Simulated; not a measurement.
# Single-point calculation, with input and output: NiSi (part 2 of 2)

Continued. System: NiSi (P2₁3, 8 atoms in the cell). Method: DFT r2SCAN, scalar-relativistic, plane waves, PAW, spin-polarised; cutoff 500 eV, 4×4×4 k-mesh, Gaussian smearing of 0.1 eV, collinear spins. The structure derives from an entry of the Crystallography Open Database.

Geometry of the input (Å; fractional positions):
```
4.4968  0.0000  0.0000
0.0000  4.4968  0.0000
0.0000  0.0000  4.4968
Si 0.8601  0.8601  0.8601
Si 0.6399  0.1399  0.3601
Si 0.3601  0.6399  0.1399
Si 0.1399  0.3601  0.6399
Ni 0.1470  0.1470  0.1470
Ni 0.3530  0.8530  0.6470
Ni 0.6470  0.3530  0.8530
Ni 0.8530  0.6470  0.3530
```

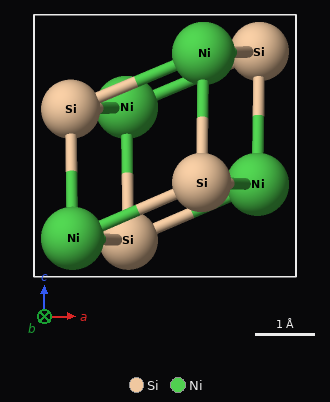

Figure 1. The input geometry (ball-and-stick view of the cell of the calculation, along the b axis). An atom can appear more than once, as a periodic image.

## Output, continued
```
SCF iter   1: F=-25931.508607 eV  HF=-25938.198564 eV  |F-HF|=6.69e0  |Δ(HF+E_count)|=         —  Δρ=1.99e-1 (↑8.52e-2 ↓1.99e-1)  dr2=1.24e1  dr2_τ=1.96e-1  dr2_m=1.63e1  M=1.342 μB ∫|m|=2.529 μB  β_m=0.30  ethr=3.10e-3  ⟨swp⟩=7.5  Hψ=5234  notcnv=0  defer=7
preconditioner: auto → Resta (q_TF=auto, 2.713 Å⁻¹)  ε∞=9.8  [insulator: Δε(μ)=0.280 eV  Ē_g=9.844 eV  σ=0.100 eV  W_gap=0.51  n_scr=26 (ndim 8)  ℏωp=29.1 eV  f_vac=0.000  D(μ)=1.00/eV (n_scr^D=6)  ε∞_Penn≈9.8]
spin=Collinear: Resta preconditioning applied to the charge; magnetization (m = ρ↑ − ρ↓) channel mixes plain (no charge-response kernel on spin).
SCF iter   2: F=-25938.904103 eV  HF=-25937.268629 eV  |F-HF|=1.64e0  |Δ(HF+E_count)|=   9.30e-1  Δρ=1.34e-1 (↑1.34e-1 ↓1.21e-1)  dr2=9.36e-1  dr2_τ=4.80e-2  dr2_m=1.34e1  M=1.762 μB ∫|m|=3.169 μB  β_m=0.39  ethr=3.10e-3  ⟨swp⟩=3.2  Hψ=2478  notcnv=0  defer=154
Mixer restart at iter 2: flushing history
preconditioner: auto → Kerker (q_TF=auto, 2.713 Å⁻¹)  [metal: Δε(μ)=0.059 eV  Ē_g=9.361 eV  σ=0.100 eV  W_gap=0.32  n_scr=26 (ndim 8)  ℏωp=29.1 eV  f_vac=0.000  D(μ)=4.05/eV (n_scr^D=32)]
spin=Collinear: Kerker preconditioning applied to the charge; magnetization (m = ρ↑ − ρ↓) channel mixes plain (no charge-response kernel on spin).
spin-set hold released at iteration 2 (the charge has settled, or the pull on large starting moments outlasts its swing): the magnetisation degrees of freedom join the quasi-Newton model from the next iteration; the mixer history was flushed
SCF iter   3: F=-25939.055624 eV  HF=-25938.366318 eV  |F-HF|=6.89e-1  |Δ(HF+E_count)|=    1.10e0  Δρ=1.04e-1 (↑8.19e-2 ↓1.04e-1)  dr2=1.31e0  dr2_τ=2.84e-2  dr2_m=7.04e0  M=1.331 μB ∫|m|=2.617 μB  β_m=0.43  ethr=1.06e-3  ⟨swp⟩=2.9  Hψ=2264  notcnv=0  defer=157  κ⁻¹=1.0e0(r=1)
SCF iter   4: F=-25939.729876 eV  HF=-25939.169353 eV  |F-HF|=5.61e-1  |Δ(HF+E_count)|=   8.03e-1  Δρ=3.65e-2 (↑3.65e-2 ↓2.41e-2)  dr2=2.89e-1  dr2_τ=4.91e-3  dr2_m=7.03e-1  M=0.946 μB ∫|m|=1.867 μB  β_m=0.30  ethr=1.06e-3  ⟨swp⟩=2.5  Hψ=1748  notcnv=0  defer=157  κ⁻¹=2.8e-1(r=2)
SCF iter   5: F=-25939.936756 eV  HF=-25939.465419 eV  |F-HF|=4.71e-1  |Δ(HF+E_count)|=   2.96e-1  Δρ=7.58e-3 (↑7.58e-3 ↓4.93e-3)  dr2=8.84e-2  dr2_τ=1.82e-4  dr2_m=1.48e-2  M=0.674 μB ∫|m|=1.303 μB  β_m=0.30  ethr=3.28e-4  ⟨swp⟩=3.0  Hψ=2271  notcnv=0  defer=160  κ⁻¹=2.7e-3(r=3)
SCF iter   6: F=-25940.030386 eV  HF=-25939.978085 eV  |F-HF|=5.23e-2  |Δ(HF+E_count)|=   5.13e-1  Δρ=6.27e-3 (↑6.27e-3 ↓3.45e-3)  dr2=1.21e-2  dr2_τ=1.65e-4  dr2_m=1.79e-2  M=0.425 μB ∫|m|=0.764 μB  β_m=0.30  ethr=1.00e-4  ⟨swp⟩=2.0  Hψ=2482  notcnv=0  defer=160  κ⁻¹=7.5e-4(r=4)
SCF iter   7: F=-25940.040068 eV  HF=-25940.043145 eV  |F-HF|=3.08e-3  |Δ(HF+E_count)|=   6.51e-2  Δρ=5.13e-3 (↑5.13e-3 ↓1.81e-3)  dr2=2.23e-2  dr2_τ=8.01e-5  dr2_m=5.73e-3  M=0.207 μB ∫|m|=0.398 μB  β_m=0.30  ethr=1.38e-5  ⟨swp⟩=2.1  Hψ=2486  notcnv=0  defer=156  κ⁻¹=7.5e-5(r=5)
SCF iter   8: F=-25940.051394 eV  HF=-25940.040563 eV  |F-HF|=1.08e-2  |Δ(HF+E_count)|=   2.58e-3  Δρ=2.54e-3 (↑1.73e-3 ↓2.54e-3)  dr2=2.35e-3  dr2_τ=1.44e-5  dr2_m=3.21e-3  M=0.163 μB ∫|m|=0.312 μB  β_m=1.20  ethr=1.38e-5  ⟨swp⟩=2.0  Hψ=2046  notcnv=0  defer=156  κ⁻¹=6.3e-5(r=6)
SCF iter   9: F=-25940.054146 eV  HF=-25940.052195 eV  |F-HF|=1.95e-3  |Δ(HF+E_count)|=   1.16e-2  Δρ=1.47e-3 (↑1.47e-3 ↓9.12e-4)  dr2=3.30e-3  dr2_τ=4.43e-6  dr2_m=8.63e-5  M=0.104 μB ∫|m|=0.140 μB  β_m=1.20  ethr=2.67e-6  ⟨swp⟩=2.5  Hψ=2286  notcnv=0  defer=156  κ⁻¹=2.1e-5(r=7)
SCF iter  10: F=-25940.055122 eV  HF=-25940.054108 eV  |F-HF|=1.01e-3  |Δ(HF+E_count)|=   1.91e-3  Δρ=9.36e-4 (↑6.60e-4 ↓9.36e-4)  dr2=1.58e-3  dr2_τ=1.52e-6  dr2_m=1.73e-5  M=0.092 μB ∫|m|=0.120 μB  β_m=1.20  ethr=2.67e-6  ⟨swp⟩=1.2  Hψ=1422  notcnv=0  defer=156  κ⁻¹=2.4e-6(r=8)
SCF iter  11: F=-25940.055679 eV  HF=-25940.055115 eV  |F-HF|=5.63e-4  |Δ(HF+E_count)|=   1.01e-3  Δρ=6.95e-4 (↑2.50e-4 ↓6.95e-4)  dr2=5.81e-4  dr2_τ=5.43e-7  dr2_m=4.37e-5  M=0.075 μB ∫|m|=0.096 μB  β_m=1.20  ethr=1.79e-6  ⟨swp⟩=1.3  Hψ=1311  notcnv=0  defer=156  κ⁻¹=3.0e-7(r=8)
SCF iter  12: F=-25940.056038 eV  HF=-25940.055678 eV  |F-HF|=3.59e-4  |Δ(HF+E_count)|=   5.63e-4  Δρ=3.05e-4 (↑8.00e-5 ↓3.05e-4)  dr2=6.55e-5  dr2_τ=9.63e-8  dr2_m=2.48e-5  M=0.053 μB ∫|m|=0.067 μB  β_m=1.20  ethr=6.60e-7  ⟨swp⟩=2.6  Hψ=1848  notcnv=0  defer=156  κ⁻¹=6.7e-7(r=8)
SCF iter  13: F=-25940.056182 eV  HF=-25940.056011 eV  |F-HF|=1.71e-4  |Δ(HF+E_count)|=   3.33e-4  Δρ=1.40e-4 (↑1.40e-4 ↓5.42e-5)  dr2=3.80e-6  dr2_τ=2.08e-8  dr2_m=6.73e-6  M=0.032 μB ∫|m|=0.041 μB  β_m=1.20  ethr=7.45e-8  ⟨swp⟩=2.0  Hψ=2112  notcnv=0  defer=156  κ⁻¹=3.1e-6(r=8)
SCF iter  14: F=-25940.056214 eV  HF=-25940.056158 eV  |F-HF|=5.62e-5  |Δ(HF+E_count)|=   1.47e-4  Δρ=1.27e-4 (↑1.27e-4 ↓3.91e-5)  dr2=5.14e-6  dr2_τ=2.03e-8  dr2_m=5.52e-6  M=0.022 μB ∫|m|=0.028 μB  β_m=1.20  ethr=4.31e-9  ⟨swp⟩=3.0  Hψ=2518  notcnv=0  defer=156  κ⁻¹=3.3e-6(r=8)
SCF iter  15: F=-25940.056229 eV  HF=-25940.056196 eV  |F-HF|=3.28e-5  |Δ(HF+E_count)|=   3.82e-5  Δρ=4.75e-5 (↑4.71e-5 ↓4.75e-5)  dr2=6.39e-8  dr2_τ=3.38e-9  dr2_m=1.83e-6  M=0.015 μB ∫|m|=0.020 μB  β_m=1.20  ethr=1.14e-10  ⟨swp⟩=10.2  Hψ=7441  notcnv=0  κ⁻¹=2.3e-6(r=8)
SCF iter  16: F=-25940.056236 eV  HF=-25940.056221 eV  |F-HF|=1.52e-5  |Δ(HF+E_count)|=   2.48e-5  Δρ=3.61e-5 (↑3.61e-5 ↓3.18e-5)  dr2=5.31e-8  dr2_τ=1.55e-9  dr2_m=9.44e-7  M=0.011 μB ∫|m|=0.013 μB  β_m=1.20  ethr=7.27e-11  ⟨swp⟩=6.0  Hψ=5939  notcnv=0  κ⁻¹=1.8e-7(r=8)
SCF iter  17: F=-25940.056241 eV  HF=-25940.056237 eV  |F-HF|=4.15e-6  |Δ(HF+E_count)|=   1.56e-5  Δρ=2.36e-5 (↑2.36e-5 ↓1.29e-5)  dr2=8.53e-8  dr2_τ=3.96e-10  dr2_m=2.67e-7  M=0.005 μB ∫|m|=0.007 μB  β_m=1.20  ethr=6.03e-11  ⟨swp⟩=6.0  Hψ=5978  notcnv=0  κ⁻¹=1.2e-6(r=8)
SCF iter  18: F=-25940.056242 eV  HF=-25940.056242 eV  |F-HF|=3.21e-7  |Δ(HF+E_count)|=   5.40e-6  Δρ=6.53e-6 (↑5.94e-6 ↓6.53e-6)  dr2=3.86e-9  dr2_τ=6.54e-11  dr2_m=3.13e-8  M=0.002 μB ∫|m|=0.002 μB  β_m=1.20  ethr=6.03e-11  ⟨swp⟩=6.0  Hψ=5896  notcnv=0  κ⁻¹=1.0e-6(r=8)
SCF iter  19: F=-25940.056242 eV  HF=-25940.056242 eV  |F-HF|=3.84e-7  |Δ(HF+E_count)|=   7.10e-8  Δρ=6.05e-6 (↑6.05e-6 ↓4.79e-6)  dr2=1.93e-9  dr2_τ=3.91e-11  dr2_m=2.41e-8  M=0.002 μB ∫|m|=0.002 μB  β_m=1.20  ethr=4.38e-12  ⟨swp⟩=4.0  Hψ=3497  notcnv=0  κ⁻¹=1.0e-6(r=8)
iter 20 did not close the SCF: its close was put off for a magnetic moment that had not settled (scf_convergence_deferred on its scf_iter line)
SCF iter  20: F=-25940.056242 eV  HF=-25940.056242 eV  |F-HF|=8.26e-8  |Δ(HF+E_count)|=   4.24e-7  Δρ=2.56e-6 (↑2.56e-6 ↓1.79e-6)  dr2=7.88e-10  dr2_τ=7.65e-12  dr2_m=3.82e-9  M=0.001 μB ∫|m|=0.001 μB  β_m=1.20  ethr=2.19e-12  ⟨swp⟩=4.3  Hψ=4422  notcnv=0  κ⁻¹=2.2e-6(r=8)
iter 21 did not close the SCF: its close was put off for a magnetic moment that had not settled (scf_convergence_deferred on its scf_iter line)
SCF iter  21: F=-25940.056242 eV  HF=-25940.056242 eV  |F-HF|=7.94e-9  |Δ(HF+E_count)|=   1.02e-7  Δρ=7.00e-7 (↑6.38e-7 ↓7.00e-7)  dr2=1.37e-10  dr2_τ=1.67e-12  dr2_m=3.18e-10  M=0.000 μB ∫|m|=0.000 μB  β_m=1.20  ethr=1.00e-12  ⟨swp⟩=2.0  Hψ=4423  notcnv=0  κ⁻¹=7.5e-6(r=8)
iter 22 did not close the SCF: its close was put off for a magnetic moment that had not settled (scf_convergence_deferred on its scf_iter line)
SCF iter  22: F=-25940.056242 eV  HF=-25940.056242 eV  |F-HF|=4.10e-9  |Δ(HF+E_count)|=   5.58e-9  Δρ=5.78e-7 (↑5.78e-7 ↓4.50e-7)  dr2=6.65e-11  dr2_τ=8.96e-13  dr2_m=1.89e-10  M=-0.000 μB ∫|m|=0.000 μB  β_m=1.11  ethr=1.00e-12  ⟨swp⟩=2.2  Hψ=4711  notcnv=0  κ⁻¹=3.0e-6(r=8)
SCF iter  23: F=-25940.056242 eV  HF=-25940.056242 eV  |F-HF|=8.37e-11  |Δ(HF+E_count)|=   5.40e-9  Δρ=1.11e-7 (↑9.35e-8 ↓1.11e-7)  dr2=1.04e-11  dr2_τ=1.95e-13  dr2_m=2.32e-12  M=0.000 μB ∫|m|=0.000 μB  ethr=1.00e-12  ⟨swp⟩=1.7  Hψ=3568  notcnv=0
WARN: the starting moments were not kept: the SCF closed with an absolute magnetisation of 1.3e-5 μB, where they sum to 8 μB in size (4 sites). That is at most 0.1 of that sum. Measured as dr2_m measures the in/out step, that magnetisation stands 5.7e-11 eV from none, at or under the dr2_threshold of 1.0e-7 eV: it is no larger than a step whose dr2_m would equal this threshold. The system may hold no moment; this SCF shows only that its start led to no more than that. To try another start: raise the starting moments (crystal.atoms[].spin, magnetization.per_species, magnetization.initial_magnetization, or on a non-collinear deck that types none of these the spinor_matrix: blocks that start its atoms; where the total moment is fixed, keep their sum and leave initial_magnetization as it is; typed ones take the place of any that the run laid by itself, positive ones on a crystal's lanthanoids without a Hubbard term where scf.initial_density.shell_occupations: [] is typed) or, if the notice of its spin-set hold's release reads "site moments contracting" or "site moments show no strong build", lengthen the hold (scf.mixing.spin_hold: { on: { confirm: 4 } }). Each may lead to a state that holds a moment. A second SCF, from the converged charge density, with the starting moments and any scf.initial_density.shell_occupations laid on it anew, would have followed, and was not run: the deck does not ask for one (magnetization.retry_lost_moments is false, the default). To let it run, set magnetization.retry_lost_moments: true and run the deck again, where that key's refused combinations let it; where memory then withholds it, that run's warning says so.
SCF 1 converged in 23 iterations: F = -25940.056242 eV  dr2 = 1.04e-11
  greatest PAW one-centre occupation: 1.001 electrons in one spin orbital (limit 2), on the Ni atom at site 4 (counted from 0), in its partial waves of l = 1
this state was not tested for a lower state beside it, because the mixer in use, unlike msr1, does not test its closes by its own steps (another_mixer; see scf.mixing.algorithm and scf.lower_state_search)
SCF converged after 23 iterations
Magnetization: 0.0000 μB (44.0000 up, 44.0000 down)
Absolute magnetization: 0.0000 μB (∫|ρ↑−ρ↓|, with the PAW one-centre terms)
Spin contamination: 0.0000 ħ² per cell (⟨S²⟩ above its minimum at these occupations)
Per-site moments (μB) at R_I (Å): [(2.918917357272861e-7, 0.9217576893520268), (2.9189173574735194e-7, 0.9217576893520267), (2.918917357019001e-7, 0.9217576893520267), (2.9189173566245996e-7, 0.9217576893520267), (2.316062743107748e-6, 0.9217576893520268), (2.3160627430290246e-6, 0.9217576893520267), (2.316062743124579e-6, 0.9217576893520267), (2.3160627431544986e-6, 0.9217576893520267)]
Free energy (F): -25940.056242 eV
Harris-Foulkes:  -25940.056242 eV  (|F-HF|=8.37e-11)
Internal energy: -25940.032307 eV  (E = F + TS)
E sigma→0 (E₀):  -25940.044275 eV
Entropy (-TS):   -0.023935 eV (-2.992 meV/atom)
Fermi energy:    16.581807 eV
--- Per-component energies (eV) ---
  E_band       = -1278.550930
  E_kinetic    = 1315.758340
  E_local      = -17348.295114  (includes V_loc(G=0)·N_el)
  E_nonlocal   = 2665.154719
  E_hartree    = 7500.403364
  E_xc         = -529.812620
  E_vxc        = -682.430804  (∫ρ·V_xc dr)
  E_paw        = -8665.864057  (= ΣΔE_a)
  E_vpaw       = -2274.119028  (= ΣTr[D̂ρ^β])
  E_aug_tail   = 0.000906  (compensation charges beyond the density's cutoff)
  E_vtau       = 44.573552  (kinetic-family band-sum trace: ∫τ·v_τ [+ j·A + Jᵃ·Aᵃ] dr)
  E_ewald      = -10875.871840
  E_core_change = -1.506006  (= ΣΔE_core)
  E_smearing   = -0.023935  (= −TS)
  E_closure    = 0.000000  (closes the sum)
  Σ components = -25940.056242   (vs F -25940.056242, Δ=0.00e0)
--- Forces (eV/Å), atoms counted from 1 ---
  atom   1  Si    -0.68041042    -0.68041042    -0.68041042
  atom   2  Si     0.68041042     0.68041042    -0.68041042
  atom   3  Si    -0.68041042     0.68041042     0.68041042
  atom   4  Si     0.68041042    -0.68041042     0.68041042
  atom   5  Ni     0.19079045     0.19079045     0.19079045
  atom   6  Ni    -0.19079045    -0.19079045     0.19079045
  atom   7  Ni     0.19079045    -0.19079045    -0.19079045
  atom   8  Ni    -0.19079045     0.19079045    -0.19079045
  max |Σ_I F_I| component: 3.61e-16 eV/Å
--- Stress (GPa, compression-positive) ---
       -3.088272       0.000000       0.000000
        0.000000      -3.088272       0.000000
        0.000000       0.000000      -3.088272
  P = ⅓ Tr σ = -3.0883 GPa (-30.883 kbar)
--- Band table (eV; the first three rows and the last of 22) ---
  k-point 0 ↑: bands = ["-91.3687", "-91.3634", "-91.3634", "-91.3634", "-50.4667", "-50.4667", "-50.4667", "-50.4454", "-50.2406", "-50.2406", "-50.2406", "-50.2210", "-50.2210", "-50.2135", "-50.2135", "-50.2135", "1.4267", "7.1806", "7.1806", "7.1806", "9.8317", "9.8317", "9.8317", "11.4997", "11.4997", "11.4997", "12.1878", "12.1878", "12.2324", "12.6397", "12.6397", "12.6397", "12.9324", "12.9324", "12.9324", "14.1519", "14.1519", "14.1519", "14.2543", "14.2543", "14.7545", "14.7545", "14.7545", "17.5486", "17.5486", "17.5486", "17.9275", "17.9275", "18.5022", "18.5022", "18.5022", "20.4841", "21.4737", "21.4737", "21.4737", "24.1180", "24.3336", "24.3336"]
  k-point 1 ↑: bands = ["-91.3681", "-91.3648", "-91.3632", "-91.3628", "-50.4694", "-50.4675", "-50.4609", "-50.4477", "-50.2459", "-50.2433", "-50.2321", "-50.2205", "-50.2183", "-50.2159", "-50.2159", "-50.2126", "1.8960", "5.2666", "7.5101", "8.2583", "9.3395", "9.9696", "10.2324", "10.9529", "11.1013", "11.8269", "12.2854", "12.2902", "12.5662", "12.5994", "12.6525", "12.6717", "12.8295", "12.9181", "13.2132", "13.7627", "13.9667", "14.1552", "14.2779", "14.3042", "14.5960", "14.5993", "15.5670", "16.5899", "16.5988", "16.7347", "17.3214", "18.7234", "19.1277", "19.1981", "19.8788", "20.8274", "21.3970", "21.8176", "22.1749", "22.4845", "23.2250", "24.6547"]
  k-point 2 ↑: bands = ["-91.3666", "-91.3666", "-91.3628", "-91.3628", "-50.4691", "-50.4691", "-50.4537", "-50.4537", "-50.2465", "-50.2465", "-50.2232", "-50.2232", "-50.2182", "-50.2182", "-50.2142", "-50.2142", "3.2512", "3.2512", "8.3707", "8.3707", "9.4904", "9.4904", "10.2442", "10.2442", "11.7182", "11.7182", "12.2570", "12.2570", "12.4973", "12.4973", "12.6826", "12.6826", "13.0307", "13.0307", "13.3104", "13.3104", "14.0057", "14.0057", "14.2946", "14.2946", "14.4250", "14.4250", "15.8038", "15.8038", "16.3305", "16.3305", "19.5746", "19.5746", "19.6922", "19.6922", "19.9860", "19.9860", "21.1364", "21.1364", "21.6472", "21.6472", "24.7062", "24.7062"]
  k-point 10 ↓: bands = ["-91.3647", "-91.3647", "-91.3647", "-91.3647", "-50.4616", "-50.4616", "-50.4616", "-50.4616", "-50.2389", "-50.2389", "-50.2389", "-50.2389", "-50.2121", "-50.2121", "-50.2121", "-50.2121", "5.7730", "5.7730", "5.7730", "5.7730", "8.3794", "8.3794", "8.3794", "8.3794", "12.1966", "12.1966", "12.1966", "12.1966", "12.5627", "12.5627", "12.5627", "12.5627", "13.6976", "13.6976", "13.6976", "13.6976", "13.8158", "13.8158", "13.8158", "13.8158", "14.6248", "14.6248", "14.6248", "14.6248", "20.9950", "20.9950", "20.9950", "20.9950", "21.3282", "21.3282", "21.3282", "21.3282", "23.1302", "23.1302", "23.1302", "23.1302", "24.6098", "24.6098"]
--- Löwdin populations: 8 sites ---
  site symbol       q [e]    m [muB]
     0     Si      4.2290     0.0000
     1     Si      4.2290     0.0000
     2     Si      4.2290     0.0000
     3     Si      4.2290     0.0000
     4     Ni     17.4930     0.0000
     5     Ni     17.4930     0.0000
     6     Ni     17.4930     0.0000
     7     Ni     17.4930     0.0000
  spilling = 0.012635 (of n_electrons = 88.000000)
```

## File populations.tsv
```
# site	symbol	l	j	q_up	q_dn
# orbitals = lowdin
# n_electrons = 88.000000
# spilling = 0.012635
0	Si	0_3S	-	0.649657	0.649657
0	Si	1_3P	-	1.464852	1.464852
1	Si	0_3S	-	0.649657	0.649657
1	Si	1_3P	-	1.464852	1.464852
2	Si	0_3S	-	0.649657	0.649657
2	Si	1_3P	-	1.464852	1.464852
3	Si	0_3S	-	0.649657	0.649657
3	Si	1_3P	-	1.464852	1.464852
4	Ni	0_3S	-	0.994004	0.994004
4	Ni	0_4S	-	0.267961	0.267961
4	Ni	1_3P	-	2.997514	2.997514
4	Ni	2_3D	-	4.487030	4.487028
5	Ni	0_3S	-	0.994004	0.994004
5	Ni	0_4S	-	0.267961	0.267961
5	Ni	1_3P	-	2.997514	2.997514
5	Ni	2_3D	-	4.487030	4.487028
6	Ni	0_3S	-	0.994004	0.994004
6	Ni	0_4S	-	0.267961	0.267961
6	Ni	1_3P	-	2.997514	2.997514
6	Ni	2_3D	-	4.487030	4.487028
7	Ni	0_3S	-	0.994004	0.994004
7	Ni	0_4S	-	0.267961	0.267961
7	Ni	1_3P	-	2.997514	2.997514
7	Ni	2_3D	-	4.487030	4.487028
```

## Results in brief

- outcome: converged
- space group (tolerance 0.01 Å): P2₁3 (198)
- electrons treated: 88
- free energy: −25940.0562 eV
- Fermi energy: 16.582 eV
- gap on the k-point mesh: none (metallic)
- net moment of the cell: 0.00 μB
- integrated absolute moment: 0.00 μB
- pressure: −3.09 GPa
- largest force (length of the vector): 1.179 eV/Å
- hardware: 2 threads of Intel Xeon (Sapphire Rapids), 32 GiB of memory available, shared host
- wall time: 38 s (CPU time 70 s)
- peak memory: 0.64 GiB

## Notes

The electronic state found may not be the lowest one. The program warns: starting moments were lost or changed; no lower state was ruled out.
